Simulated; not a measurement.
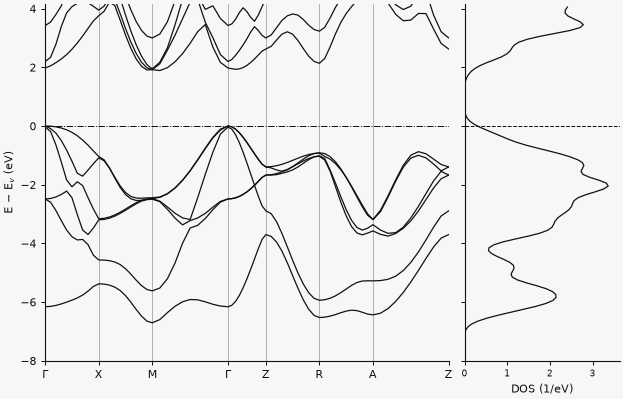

Band structure and density of states. Energies are counted from the top of the valence band. The path runs straight from each named point to the next. The DOS curve is built from the levels of the k mesh with Gaussians 0.55 eV wide, which also blur the band edges; ripples of that width can come from the mesh.

> Which system does the plot belong to?
A. AlGaP₂, space group P-4m2, 4 atoms in the cell (a = 3.865 Å, c = 5.456 Å (tetragonal axes)); r2SCAN
B. Li, space group P4/mmm, 3 atoms in the cell (a = 5.334 Å, c = 2.803 Å (tetragonal axes)); PBEsol
C. antifluorite-type Li₂O, space group Fm-3m (No. 225), 3 atoms in the primitive cell (cubic a = 4.654 Å); LDA

A. A semiconductor. The gap along this path is 1.89 eV and indirect, from the valence-band top at Γ to the conduction-band bottom between M and Γ; the smallest direct gap is 1.98 eV, at Γ. At M the lowest conduction band lies only 0.03 eV higher. Two bands meet at the valence-band top at Γ: it is doubly degenerate (spin aside). The next level lies only 0.04 eV lower. The direct gaps are 4.36 eV at M, 1.98 eV at Γ and 4.80 eV at X. A primitive tetragonal lattice: the path Γ–X–M–Γ–Z–R–A–Z runs through the special points of its Brillouin zone.

r2SCAN, all-electron LAPW, no spin polarisation, no spin-orbit coupling, 7×7×5 k mesh, Fermi-Dirac smearing of 0.05 eV.

LDA, GGA and most meta-GGA functionals understate gaps. The cell comes from a database of computed structures, and whether it is the stable form of this composition wasn't checked.

Wall time of the runs: LDA band structure (3 atoms), 1.9 s on one thread of Intel Xeon at 2.3 GHz; PBEsol band structure (3 atoms), 1.9 s on 2 threads of Arm Neoverse V1; r2SCAN band structure (4 atoms), 24 s on 2 threads of Arm Neoverse V2. Launch command of the longest: `dft run input.yaml --threads 2 --pin off --max-ram 6144MiB --backend cpu --events-out ev --progress --plain --runs-dir out`. This isn't a like-for-like benchmark. The hosts were shared, and the program was a development build.
